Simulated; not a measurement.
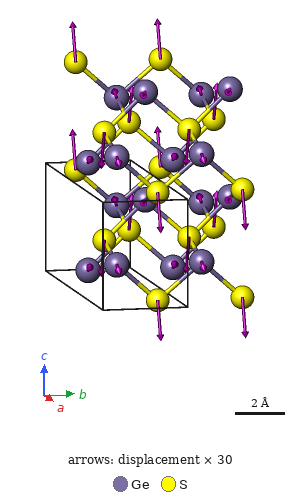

This is a relaxation of a crystal of GeS (set up in Pnma). The starting structure is drawn; purple arrows show the displacements (the part carried along by the change of the cell is left out), 30 times their true length.

The picture is a ball-and-stick view of the cell of the calculation, repeated 1 × 2 × 2 with one cell outlined, seen slightly off an axis.

Level of theory: DFT PBE, scalar-relativistic, plane waves, PAW. (plane-wave cutoff 420 eV; k-point mesh 4 × 8 × 6; occupations gaussian; smearing width 0.02 eV; no spin polarisation; cell and atoms relaxed; force threshold 0.005 eV/Å; at most 80 steps)

Q: Atoms of which element are displaced furthest, and by how much?

A: Sulfur: up to 0.058 Å, against 0.022 Å for germanium.

Q: Describe the change and its energy.

A: The largest moves relative to the cell, 0.058 Å, are those of S atoms. Largest moves by element: S 0.058 Å, Ge 0.022 Å. The volume changes by +0.3 %, with a 10.781 → 10.785 Å (0.0 %), b 3.603 → 3.665 Å (+1.7 %), c 4.523 → 4.458 Å (−1.4 %). Among the contacts that change: Ge–S 2.422 → 2.459 Å. The space group stays Pnma (No. 62). Over 6 accepted moves (7 points after the start) the energy falls by 4.5 meV per atom. The largest force component goes from 0.21 to 0.0025 eV/Å. Pressure: 1.66 GPa at the start and 0.00 GPa at the end. At 1 point the geometry stayed and the basis and grid were re-selected for the new cell (energy shift of less than 0.05 meV per atom at most each time).

Limits of the set-up: without a dispersion correction the spacing of layers or molecules that only dispersion holds together is unreliable.

Timing: a run of the PBE cell relaxation behind this (8 atoms in its input) took 67 s of wall time on 4 threads of Arm Neoverse V2, with a peak memory of 0.77 GiB. The command was `dft run input.yaml --threads 4 --pin off --max-ram 8192MiB --backend cpu --events-out ev --progress --plain --runs-dir out`. The host was shared, and the program was a development build.
